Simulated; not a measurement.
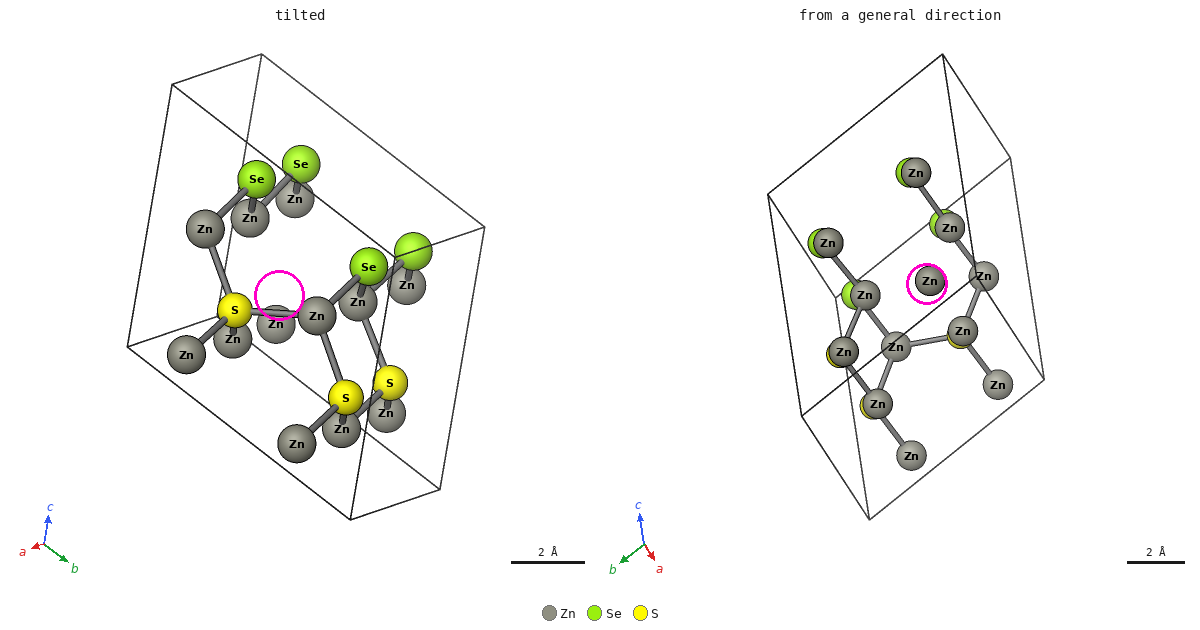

Crystal structure, ball-and-stick style, seen slightly off an axis and from a general direction. The box is the supercell; atoms on or close to its faces, edges and corners are drawn wherever they repeat. The host is Zn2SeS, in a cell of 16 sites, and the cell is neutral. A ring marks the defect's site.

Name the defect and give its surroundings.

A sulfur vacancy. Around the empty site lie four Zn at about 2.3 Å.

The atoms were relaxed in the host's cell with the program, DFT PBE, scalar-relativistic, plane waves, PAW.

Timing: the PBE relaxation behind this (15 atoms in its input) took 31 s on 4 threads of Arm Neoverse V2, with a peak memory of 1.1 GiB. The machine was shared, so the time is rough. The program was a development build.
